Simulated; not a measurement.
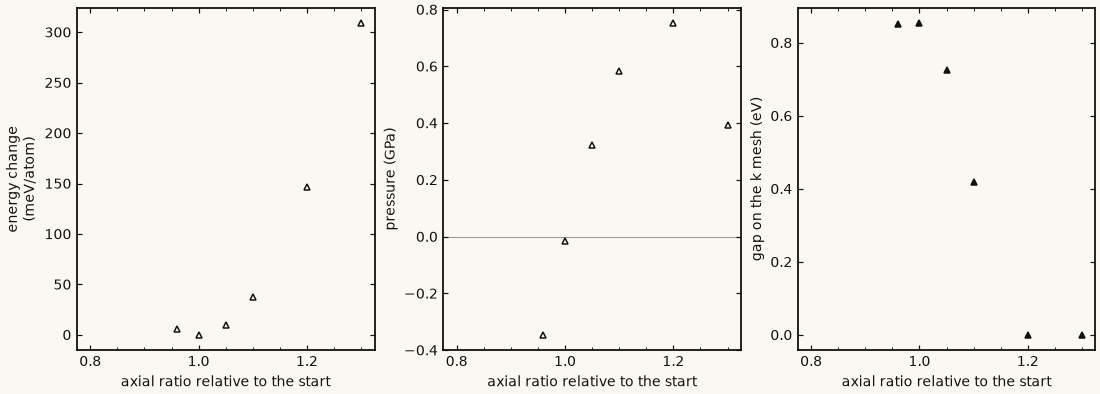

The plot gives the computed energy change, pressure and gap on the k mesh against relative axial ratio for HfS₂, space group P-3m1 (No. 164).

The given structure:
```yaml
crystal:
  lattice:
    - [3.60586, 0.00000, 0.00000]
    - [-1.80293, 3.12277, 0.00000]
    - [0.00000, 0.00000, 5.77039]
  atoms:
    - { symbol: Hf, position: [0.00000, 0.00000, 0.00000] }
    - { symbol: S, position: [0.66667, 0.33333, 0.74761] }
    - { symbol: S, position: [0.33333, 0.66667, 0.25239] }
```

Computed with an electronic-structure code: deformation of a crystal at fixed volume, lengths along the axis scaled against those across it, fractional coordinates fixed, by plane-wave density functional theory with PAW datasets, free energies less that of the undisturbed cell, pressure positive in compression; scalar-relativistic. Level: PBE with D3(BJ), no spin polarisation.

wave cutoff 420 eV; k mesh 12×12×6; occupations Gaussian; smearing width 0.05 eV; k shift (0, 0, 0) (mesh steps); start relaxed; path axial; axis direction (0, 0, 1) (Cartesian unit vector).

The points at relative axial ratio 0.80, 0.85 and 0.92 are left out of the plot. What values does the calculation give there?

```
axial ratio relative to the start  energy change (meV/atom)  pressure (GPa)  gap on the k mesh (eV)
                             0.80                       158          -2.366                   0.478
                             0.85                        88          -1.597                   0.636
                             0.92                        25          -0.740                   0.829
```

Keep in mind: gap closes along the scan on a mesh chosen for the insulator; the atomic fractions, and in a volume scan the shape, are frozen while scaling, which makes layered, chain and framework solids too stiff.

Run times: 9 of the runs behind this (PBE+D3(BJ) single point; inputs of 3 atoms) needed 1.8 to 2.6 s of wall time each (median 2.1 s), on one thread of AMD EPYC 9R45 (Zen 5). Launch command: `dft run input.yaml --threads 1 --pin off --max-ram 2560MiB --backend cpu --events-out ev --progress --plain --runs-dir out`. The hosts were shared, and the program was a development build.
